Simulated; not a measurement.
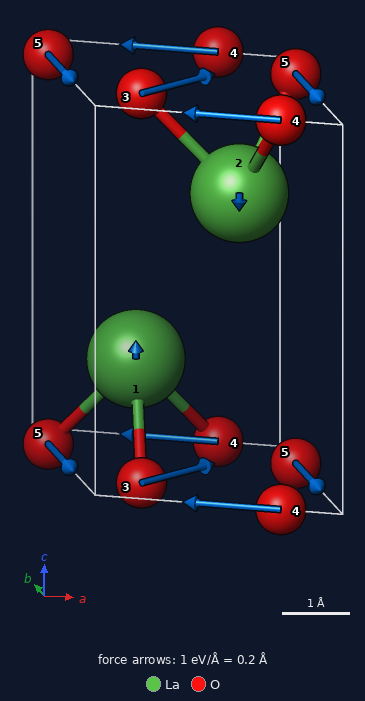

A changed version of a crystal of La2O3 (set up in P321), with the computed forces as blue arrows. Besides, the cell is strained by 0.0 % along c and −1.0 % across it (volume −2.0 %). Style: ball-and-stick. Shown: the cell of the calculation, slightly off an axis.

Theory: DFT, PBEsol, all-electron PAW with datasets made for the crystal, scalar-relativistic. Set-up: plane-wave cutoff 520 eV; k-point mesh 6 × 6 × 4; occupations fermi dirac; smearing width 0.02 eV; no spin polarisation.

How do the forces relate to the distortion?

The atoms keep their fractional coordinates. No relaxation follows. Near-neighbour distances before and after: La–O 2.143 → 2.133 Å. The space group stays P321 (No. 150). The energy rises by 101 meV per atom. Pressure: 36.2 GPa before, 40.3 GPa after. The principal stresses (compression positive) are 17.1 GPa along c and 51.9 GPa across it. The largest forces, 7.8 eV/Å, act on O3, O4 and O5; on O4 it points along −a.

Limits of the set-up: without a dispersion correction the spacing of layers or molecules that only dispersion holds together is unreliable.

Cost: of two timed runs behind this (inputs of 5 atoms), the shorter took 23 s of wall time and the longer 55 s, on 2 threads of Arm Neoverse V2. Launch command: `dft run input.yaml --threads 2 --pin off --max-ram 8192MiB --backend cpu --events-out ev --progress --plain --runs-dir out`. The hosts were shared with other jobs. The program was a development build.
